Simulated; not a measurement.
Geometry relaxation, with input and output: BaTiO$_{3}$ (part 1 of 3)

The run: geometry relaxation of BaTiO$_{3}$ (P1, 10 atoms in the cell). Method and program: DFT, PBEsol, plane waves, PAW, no spin polarisation.

The structure derives from a Materials Project entry. Figures and captions count atoms from 1; the log counts them from 0 in places.

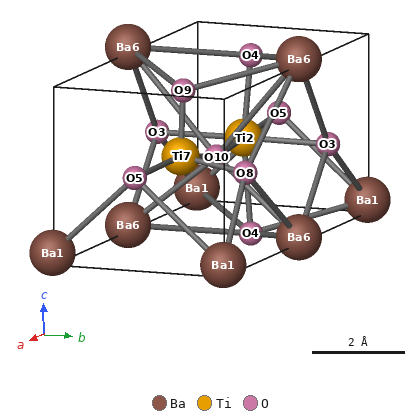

Figure 1. The structure as given in the input (ball-and-stick view of the cell of the calculation, seen slightly off an axis; atoms are numbered from 1 in the order of the input). An atom can appear more than once, as a periodic image.

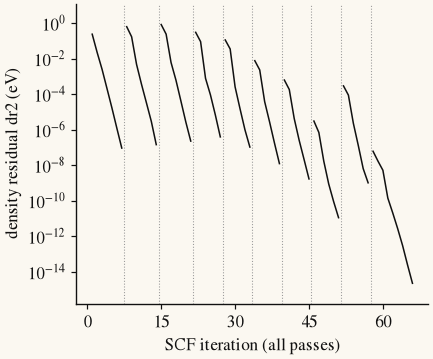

Figure 2. Convergence of the self-consistent field: density residual dr2 against the SCF iteration. The dotted lines part the SCF passes of the relaxation: geometry steps, rejected trials and re-solves on a re-selected basis. The 10 passes take 6 to 9 iterations each, 66 in all.

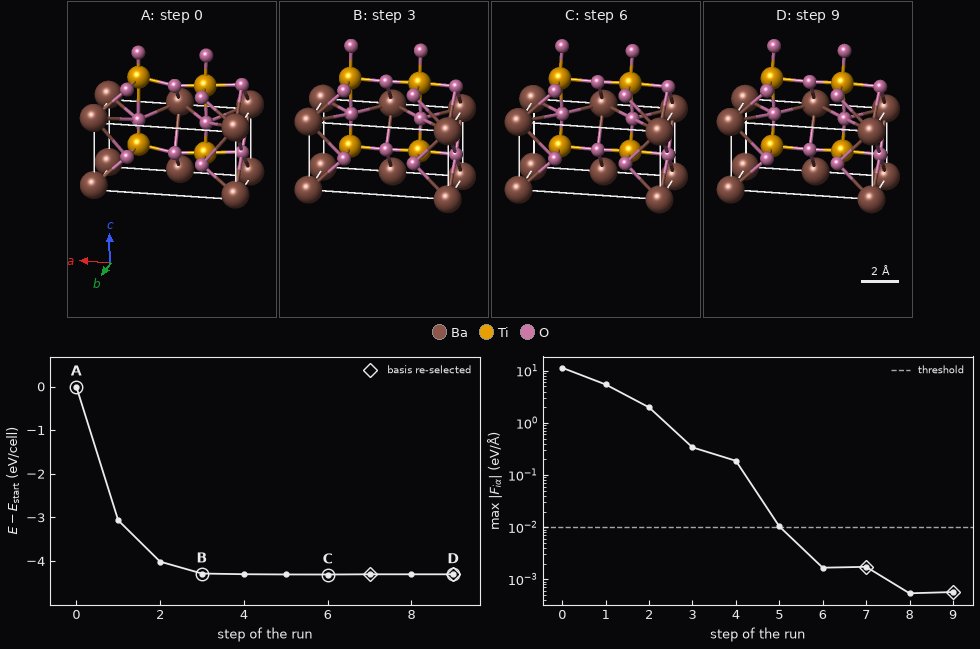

Figure 3. Frames of the relaxation (ball-and-stick view of the cell of the calculation, repeated 1 × 1 × 2, seen at an oblique angle) above the curves, on which the letters mark them (the first geometry is step 0 here and step 1 in the log).

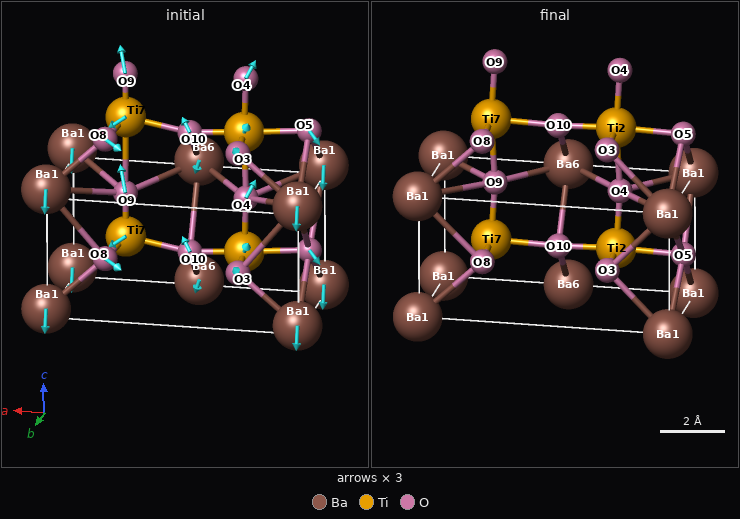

Figure 4. Before (left) and after (right) the relaxation, at one scale (ball-and-stick view of the cell of the calculation, repeated 1 × 1 × 2, seen at an oblique angle). The teal arrows give the displacements (without the part carried along by the change of the cell), magnified 3 times. Over 7 geometry steps the energy falls by 4.303 eV per cell of the calculation. The largest force component goes from 11 to 0.00057 eV/Å. The pressure goes from 17.07 to 0.00 GPa. O9 moves most relative to the cell: 0.32 Å. Largest moves by element: O 0.32 Å, Ba 0.27 Å, Ti 0.24 Å. The volume changes by −1.4 %, with a 8.024 → 7.982 Å (−0.5 %), b 4.060 → 3.994 Å (−1.6 %), c 3.962 → 3.990 Å (+0.7 %), α 89.4° → 89.8°, γ 89.7° → 89.8°. Among the contacts that change: Ti7–O9 1.469 → 1.877 Å, O5–Ti7 2.205 → 1.876 Å, Ba1–O8 2.514 → 2.821 Å, Ba1–O9 3.112 → 2.820 Å. Among the angles that change: Ba1–O9–Ba6 157.7° → 176.9°, Ba1–O9–Ba6 158.9° → 175.6°, Ba1–O9–Ti7 103.9° → 87.4°. The space group (tolerance 0.01 Å) goes from P1 (No. 1) to R3m (No. 160). The energy change given includes the shifts at the re-selections in mid-walk, which come without any move. A last SCF at the same geometry on a re-selected plane-wave basis shifts the energy by +0.1 meV per cell of the calculation. (Atoms are counted from 1 in the order of the input.)

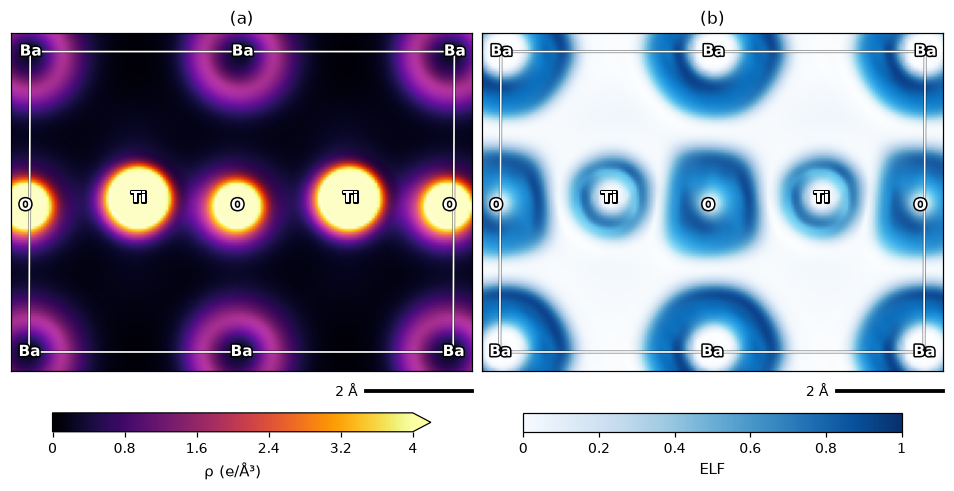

Figure 5. (a) valence charge density (pseudo); (b) electron localisation function on the (011̄) plane of the calculation cell. Ti–O (1.88 Å): the density is about 0.87 e/Å³ at the midpoint; the ELF is about 0.25 at the midpoint. Ti–O (2.13 Å): ρ is about 0.46 e/Å³ halfway; the ELF is about 0.15 at the midpoint. Ba–O (2.90 Å): ρ at the midpoint is about 0.17 e/Å³; the ELF is about 0.10 at the midpoint, which marks a contact without a shared pair. Away from the nuclei the density in this plane falls to 0.04 e/Å³ at its lowest. The strong features right at Ba and Ti lie inside the PAW spheres (semicore, d or f shells) and say nothing about bonding. The fields are those of the smooth PAW valence density.

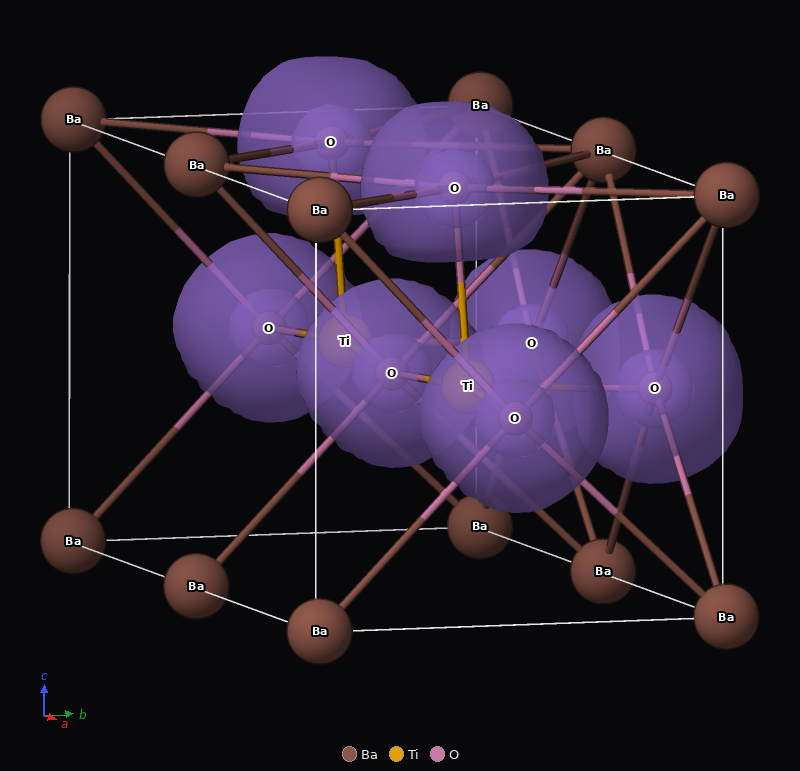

Figure 6. Isosurface of the electron localisation function at 0.7 (purple), seen slightly off an axis. Only the valence region is drawn (cores and ρ < 0.01 e/Å³ removed). Sticks mark near contacts. The outline is the calculation cell. Values along some short contacts: Ti–O (1.87 Å): the ELF is about 0.25 at the midpoint. Ba–O (2.75 Å): the ELF is about 0.15 at the midpoint (a contact without a shared pair).

These pictures come from the run below.

Input:
```yaml
crystal:
  lattice:
    - [8.0234943529, 0.012514459, 0.0185748793]
    - [0.0111564947, 2.8553992974, 2.8867218041]
    - [0.0021943262, -2.7855534155, 2.8171297168]
  atoms:
    - { symbol: Ba, position: [0.004325535, -0.0029393868, 0.0704508119] }
    - { symbol: Ti, position: [0.2684729244, 0.4954229598, 0.4816475073] }
    - { symbol: O, position: [0.24388062, 0.9687383368, 0.468736893] }
    - { symbol: O, position: [0.2580924254, 0.5281609225, 0.9426830827] }
    - { symbol: O, position: [0.0107562294, 0.4849086612, 0.5261445263] }
    - { symbol: Ba, position: [0.4988441279, 0.0129383338, 0.0425257352] }
    - { symbol: Ti, position: [0.7366726868, 0.5212137089, 0.5504715384] }
    - { symbol: O, position: [0.77570687, 0.9329790019, 0.5002962569] }
    - { symbol: O, position: [0.7369117576, 0.5372188024, 0.9208240197] }
    - { symbol: O, position: [0.4822183643, 0.5161651413, 0.4554451914] }
kpoints:
  mp_grid: { grid: [2, 4, 4] }
hamiltonian:
  xc: pbesol
scf:
  occupations: { method: fermi_dirac, width: 0.05 }
relax:
  f_tol: 0.01
  cell: {}
  max_steps: 120
output:
  write_density: true
  write_potential: true
  elf: true
  volumetric_format: npy
```

Launch command:
```bash
dft run input.yaml --threads 2 --pin off --max-ram 2211MiB --backend cpu --events-out ev --progress --plain --runs-dir out
```

What the program printed:
```
Engine: dft, aarch64-unknown-linux-gnu
Pseudopotentials: kind: paw
Pseudopotential: Ba, paw, valence charge 10, recommended cutoff 420 eV (normal), Ba.paw
Pseudopotential: Ti, paw, valence charge 12, recommended cutoff 420 eV (normal), Ti.paw
Pseudopotential: O, paw, valence charge 6, recommended cutoff 420 eV (normal), O.paw
Functional definition: PBEsol
  exchange = pbesol_x
  correlation = pbesol_c
Crystal: 10 atoms, lattice volume = 129.058 Å³
Basis set: ecut = 420 eV, 2517 PW (Γ), exchange–correlation on 108×60×54 points (8 copies of the dense FFT grid, shifted against one another)
Bands: 50, of which v1, the nominal top of the filled ones, is band 40 counted from 1 (39 counted from 0)
Symmetry: 1 space group operations
Space group: P1 (ITA 1), of the structure as read, at distance tolerance 5.1e-5 Å
k-points: 20 of 32 (time reversal used)
Non-local potential: Ba, projectors of the file, l = 0: 3, l = 1: 2, l = 2: 2, l = 3: 2
Non-local potential: Ti, projectors of the file, l = 0: 3, l = 1: 2, l = 2: 3, l = 3: 1
Non-local potential: O, projectors of the file, l = 0: 2, l = 1: 2, l = 2: 1
PAW form: soft (Blöchl's): semilocal exchange-correlation on the pseudo side does not see the compensation charge
PAW frozen core: Ba, regenerated for the run's functional, and the local potential with it (the file was generated under x = pbe(κ = 0.804, μ = 0.2195149727645171), c = pbe(β = 0.06672455060314922))
PAW frozen core: Ti, regenerated for the run's functional, and the local potential with it (the file was generated under x = pbe(κ = 0.804, μ = 0.2195149727645171), c = pbe(β = 0.06672455060314922))
PAW frozen core: O, regenerated for the run's functional, and the local potential with it (the file was generated under x = pbe(κ = 0.804, μ = 0.2195149727645171), c = pbe(β = 0.06672455060314922))
PAW one-centre angular grid: Ba, 194 points (default); XC on 64 Gauss nodes
PAW one-centre angular grid: Ti, 590 points (default); XC on 64 Gauss nodes
PAW one-centre angular grid: O, 110 points (default); XC on 64 Gauss nodes
Initial density: superposition of atomic densities (neutral atoms: chi_scale 0, normalization atom), corrected by the library's trained network
Initial wavefunctions: pseudopotential atomic-orbital guess
Functional: x = pbesol(κ = 0.804, μ = 0.12345679012345678), c = pbesol(β = 0.046)
SCF iter   1: F=—  HF=-20050.722245 eV  |F-HF|=—  |Δ(HF+E_count)|=         —  Δρ=1.47e-2  dr2=2.39e-1  ethr=1.77e-3  ⟨swp⟩=8.1  Hψ=4605  notcnv=0  defer=1
preconditioner: auto → Resta (q_TF=auto, 2.519 Å⁻¹)  ε∞=5.6  [insulator: Δε(μ)=1.710 eV  Ē_g=12.012 eV  σ=0.050 eV  W_gap=1.00  n_scr=38 (ndim 8)  ℏωp=25.7 eV  f_vac=0.000  D(μ)=0.00/eV (n_scr^D=0)  ε∞_Penn≈5.6]
SCF iter   2: F=—  HF=-20050.663509 eV  |F-HF|=—  |Δ(HF+E_count)|=   5.87e-2  Δρ=3.82e-3  dr2=2.25e-2  ethr=2.99e-4  ⟨swp⟩=2.0  Hψ=1551  notcnv=0  defer=62
SCF iter   3: F=—  HF=-20050.660092 eV  |F-HF|=—  |Δ(HF+E_count)|=   3.42e-3  Δρ=1.29e-3  dr2=2.52e-3  ethr=2.81e-5  ⟨swp⟩=2.0  Hψ=1362  notcnv=0  defer=62
SCF iter   4: F=—  HF=-20050.659841 eV  |F-HF|=—  |Δ(HF+E_count)|=   2.50e-4  Δρ=3.48e-4  dr2=2.08e-4  ethr=3.14e-6  ⟨swp⟩=2.0  Hψ=1671  notcnv=0  defer=62
SCF iter   5: F=—  HF=-20050.659810 eV  |F-HF|=—  |Δ(HF+E_count)|=   3.12e-5  Δρ=1.01e-4  dr2=1.69e-5  ethr=2.61e-7  ⟨swp⟩=2.0  Hψ=1526  notcnv=0  defer=62
SCF iter   6: F=—  HF=-20050.659667 eV  |F-HF|=—  |Δ(HF+E_count)|=   1.43e-4  Δρ=3.14e-5  dr2=1.22e-6  ethr=2.12e-8  ⟨swp⟩=2.0  Hψ=1732  notcnv=0  defer=62
SCF iter   7: F=-20050.659667 eV  HF=-20050.659667 eV  |F-HF|=4.61e-8  |Δ(HF+E_count)|=   5.29e-8  Δρ=9.09e-6  dr2=9.23e-8  ethr=1.25e-10  ⟨swp⟩=8.1  Hψ=7444  notcnv=0
SCF 1 converged in 7 iterations: F = -20050.659667 eV  dr2 = 9.23e-8
  greatest PAW one-centre occupation: 0.999 electrons in one spin orbital (limit 2), on the Ti atom at site 1 (counted from 0), in its partial waves of l = 0
relax step   1: F+E_penalty+E_count = -20050.65966738 eV  Δ(F+E_penalty+E_count) = +0.000e0 eV  max|allowed force component| = 1.142e1 eV/Å  Δτ_max = 0.0000 Å  P = +17.066 GPa  Ω = 129.058 Å³  (7 SCF iters, dr2 threshold 1.00e-7 eV, accepted)
Crystal: 10 atoms, lattice volume = 131.304 Å³
Basis set: ecut = 420 eV, 2575 PW (Γ), exchange–correlation on 108×60×54 points (8 copies of the dense FFT grid, shifted against one another)
Initial density: handed on by an earlier stage of this run
Initial wavefunctions: those handed on with the density
iter 1 solved again at ethr=7.89e-4 eV; its pass at ethr=3.10e-3 eV (dr2=6.31e-1 eV) is discarded
SCF iter   1: F=—  HF=-20053.880079 eV  |F-HF|=—  |Δ(HF+E_count)|=         —  Δρ=2.21e-2  dr2=6.32e-1  ethr=7.89e-4  ⟨swp⟩=1.2  Hψ=6203  notcnv=0
preconditioner: auto → Resta (q_TF=auto, 2.512 Å⁻¹)  ε∞=5.3  [insulator: Δε(μ)=2.171 eV  Ē_g=12.549 eV  σ=0.050 eV  W_gap=1.00  n_scr=38 (ndim 8)  ℏωp=25.9 eV  f_vac=0.000  D(μ)=0.00/eV (n_scr^D=0)  ε∞_Penn≈5.3]
SCF iter   2: F=—  HF=-20053.763876 eV  |F-HF|=—  |Δ(HF+E_count)|=   1.16e-1  Δρ=1.08e-2  dr2=1.71e-1  ethr=7.89e-4  ⟨swp⟩=3.2  Hψ=1240  notcnv=0
SCF iter   3: F=—  HF=-20053.726081 eV  |F-HF|=—  |Δ(HF+E_count)|=   3.78e-2  Δρ=1.62e-3  dr2=4.78e-3  ethr=2.14e-4  ⟨swp⟩=4.2  Hψ=1830  notcnv=0  defer=4
SCF iter   4: F=—  HF=-20053.725311 eV  |F-HF|=—  |Δ(HF+E_count)|=   7.70e-4  Δρ=4.76e-4  dr2=3.66e-4  ethr=5.98e-6  ⟨swp⟩=2.2  Hψ=1815  notcnv=0  defer=5
SCF iter   5: F=—  HF=-20053.725273 eV  |F-HF|=—  |Δ(HF+E_count)|=   3.81e-5  Δρ=1.72e-4  dr2=3.30e-5  ethr=4.57e-7  ⟨swp⟩=2.0  Hψ=1514  notcnv=0  defer=5
SCF iter   6: F=—  HF=-20053.725270 eV  |F-HF|=—  |Δ(HF+E_count)|=   2.93e-6  Δρ=4.79e-5  dr2=2.91e-6  ethr=4.12e-8  ⟨swp⟩=2.0  Hψ=1699  notcnv=0  defer=5
SCF iter   7: F=-20053.725270 eV  HF=-20053.725270 eV  |F-HF|=1.01e-8  |Δ(HF+E_count)|=   1.05e-7  Δρ=1.07e-5  dr2=1.44e-7  ethr=1.25e-9  ⟨swp⟩=10.2  Hψ=8182  notcnv=0
SCF 2 converged in 7 iterations: F = -20053.725270 eV  dr2 = 1.44e-7
  Residual-converged pass: ⟨swp⟩=1.1  Hψ=1081  notcnv=0  max |occ|·‖R‖ = 7.0e-9 eV (tolerance 1.0e-8 eV)  dr2=1.44e-7  dr2_onsite=5.01e-9  max |Δocc| = 4.8e-21
relax step   2: F+E_penalty+E_count = -20053.72527035 eV  Δ(F+E_penalty+E_count) = -3.066e0 eV  max|allowed force component| = 5.465e0 eV/Å  Δτ_max = 0.1947 Å  P = +4.094 GPa  Ω = 131.304 Å³  energy of the carried Pulay correction = -8.310e-3 eV  (7 SCF iters, dr2 threshold 1.00e-6 eV, accepted)
Crystal: 10 atoms, lattice volume = 128.065 Å³
Basis set: ecut = 420 eV, 2491 PW (Γ), exchange–correlation on 108×60×54 points (8 copies of the dense FFT grid, shifted against one another)
iter 1 solved again at ethr=1.04e-3 eV; its pass at ethr=3.10e-3 eV (dr2=8.30e-1 eV) is discarded
SCF iter   1: F=—  HF=-20054.882976 eV  |F-HF|=—  |Δ(HF+E_count)|=         —  Δρ=2.05e-2  dr2=8.35e-1  ethr=1.04e-3  ⟨swp⟩=1.4  Hψ=5999  notcnv=0
preconditioner: auto → Resta (q_TF=auto, 2.523 Å⁻¹)  ε∞=5.5  [insulator: Δε(μ)=2.004 eV  Ē_g=12.383 eV  σ=0.050 eV  W_gap=1.00  n_scr=38 (ndim 8)  ℏωp=26.3 eV  f_vac=0.000  D(μ)=0.00/eV (n_scr^D=0)  ε∞_Penn≈5.5]
SCF iter   2: F=—  HF=-20054.731883 eV  |F-HF|=—  |Δ(HF+E_count)|=   1.51e-1  Δρ=1.01e-2  dr2=2.41e-1  ethr=1.04e-3  ⟨swp⟩=3.0  Hψ=1406  notcnv=0  defer=3
SCF iter   3: F=—  HF=-20054.673365 eV  |F-HF|=—  |Δ(HF+E_count)|=   5.85e-2  Δρ=1.68e-3  dr2=6.11e-3  ethr=3.01e-4  ⟨swp⟩=2.5  Hψ=2027  notcnv=0  defer=60
SCF iter   4: F=—  HF=-20054.672248 eV  |F-HF|=—  |Δ(HF+E_count)|=   1.12e-3  Δρ=6.08e-4  dr2=6.13e-4  ethr=7.64e-6  ⟨swp⟩=2.1  Hψ=1781  notcnv=0  defer=65
SCF iter   5: F=—  HF=-20054.672016 eV  |F-HF|=—  |Δ(HF+E_count)|=   2.32e-4  Δρ=1.62e-4  dr2=4.14e-5  ethr=7.66e-7  ⟨swp⟩=2.0  Hψ=1659  notcnv=0  defer=65
SCF iter   6: F=—  HF=-20054.672016 eV  |F-HF|=—  |Δ(HF+E_count)|=   4.40e-8  Δρ=5.11e-5  dr2=2.72e-6  ethr=5.17e-8  ⟨swp⟩=2.0  Hψ=1681  notcnv=0  defer=65
SCF iter   7: F=-20054.672016 eV  HF=-20054.672016 eV  |F-HF|=7.03e-8  |Δ(HF+E_count)|=   1.31e-7  Δρ=1.43e-5  dr2=2.28e-7  ethr=1.25e-9  ⟨swp⟩=11.3  Hψ=8913  notcnv=0
SCF 3 converged in 7 iterations: F = -20054.672016 eV  dr2 = 2.28e-7
```

Run time: the PBEsol relaxation behind this (10 atoms in its input) took 75 s of wall time on 2 threads of Arm Neoverse V2, with a peak memory of 0.44 GiB. The host was shared, so the time is rough. The program was a development build.
